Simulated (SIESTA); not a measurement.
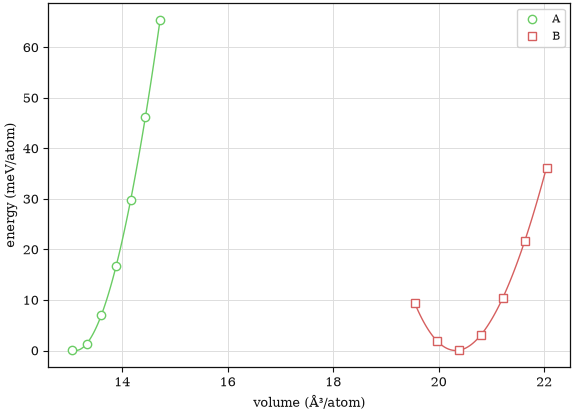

The figure compares two calculations of the energy against volume, each curve from its own zero. The first is for BaO, space group Fm-3m (No. 225).

The cell holds 2 atoms.

Method: DFT in numerical atomic orbitals with pseudopotentials, no spin polarisation; energies at scaled volumes of the given cell, shape and fractions fixed, counted from the fit's minimum, third-order Birch-Murnaghan fit (SIESTA 5.4.2). Level: LDA.

```json
{"setting": "k mesh", "value": "8×8×8"}
{"setting": "occupations", "value": "Fermi–Dirac"}
{"setting": "smearing width", "value": "0.05 eV"}
{"setting": "potentials", "value": "PseudoDojo 0.4 standard, converted to PSML, two zetas on semicore shells"}
{"setting": "program settings", "value": "basis DZP, mesh cutoff 800 Ry"}
```

In the second, Ba is replaced by Ca on all its sites, which gives CaO in the same structure. The second calculation uses k mesh 10×10×10.

Which of A and B is the second calculation, and what did the change do?

Answer. A. The equilibrium volume falls from 20.33 to 13.12 Å³/atom (−35 %) and the bulk modulus rises from 93.2 to 131.2 GPa (+41 %).

For both, limits of the calculation: mulliken charges of long orbitals.

V0 and the bulk modulus come from third-order Birch–Murnaghan fits.

Of two timed runs behind this (LDA equation of state; inputs of 2 atoms), the shorter took 3.9 min of wall time and the longer 4.8 min, on one thread of Arm Neoverse V2 or Intel Xeon 6975P-C (Granite Rapids). The hosts were shared with other jobs.
